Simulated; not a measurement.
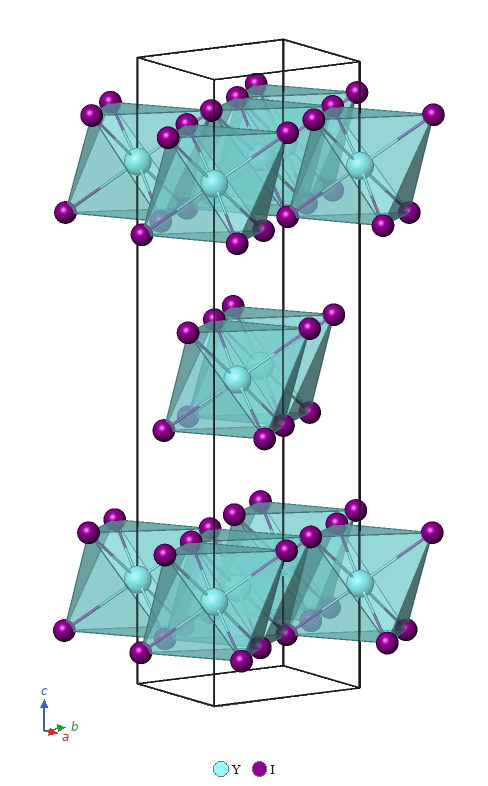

Polyhedral model, viewed slightly off an axis. Lines trace the edges of the conventional unit cell. Some neighbours outside the box are added.

Sticks mark I–Y up to 3.79 Å (cut-off distances).

The composition is YI$_{3}$.

Q: What is the coordination of Y?

A: Each Y has six I in an octahedral arrangement.

Q: Which atoms are bonded to I?

A: Each I has two Y in a bent arrangement.

Q: Does the bonding give isolated units, chains, sheets or a framework?

A: The contacts within bonding distance build YI3 layers parallel to (001).

Q: What are the polyhedra, and do they share corners, edges or faces?

A: The polyhedra are YI6 octahedra; they share edges.

Provenance: a measured structure from the Crystallography Open Database. Earlier steps of the study may have refined or changed the cell and positions. It was the input of a calculation with the program.

Run time: the PBE+D3(BJ) single point behind this (16 atoms in its input) took 5.4 s on 4 threads of Intel Xeon Platinum 8375C (Ice Lake), with a peak memory of 0.93 GiB. The host was shared, so the time is rough. The program was a development build.
